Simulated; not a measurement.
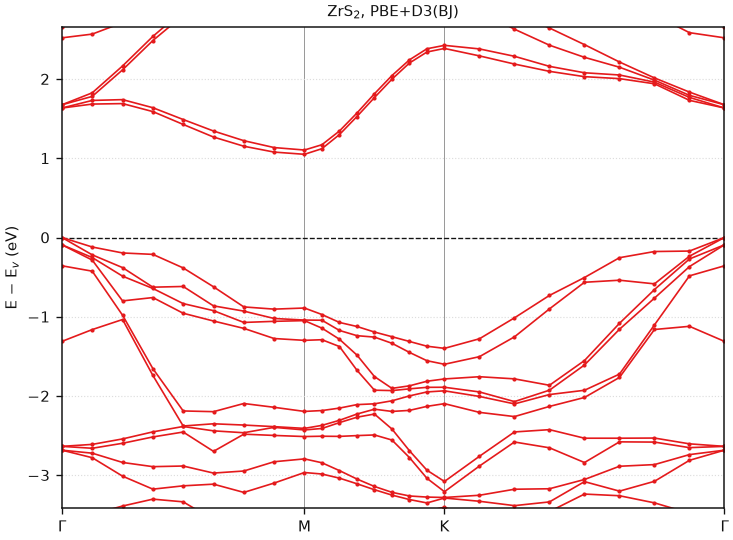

Band structure. Energies are counted from the top of the valence band.

Calculation on ZrS₂ (slab), 6 atoms in the cell, bilayer, upper layer turned by 180 degrees and shifted by (0.333, 0.667); a = 3.65 Å, b = 3.65 Å, c = 44.27 Å, α = 90.00°, β = 90.00°, γ = 120.00°.

Level of theory: DFT PBE+D3(BJ), scalar-relativistic, plane waves, PAW, no spin polarisation, 12×12×1 k mesh, 420 eV cutoff.

**Is there a gap? Give its size, its kind and where the band edges lie.**

The bands leave a gap. The gap along this path is 1.05 eV and indirect, from the valence-band top at Γ to the conduction-band bottom at M; the smallest direct gap is 1.63 eV, at Γ.

**How many bands meet at the valence-band top?**

Two bands meet at the valence-band top at Γ: it is doubly degenerate (spin aside). The next level lies only 0.09 eV lower.

The PBE+D3(BJ) relaxation behind this (6 atoms in its input) needed 73 s on 2 threads of Intel Xeon Platinum 8259CL (Skylake/Cascade Lake), with a peak memory of 0.83 GiB. The host was shared with other jobs. The program was a development build.
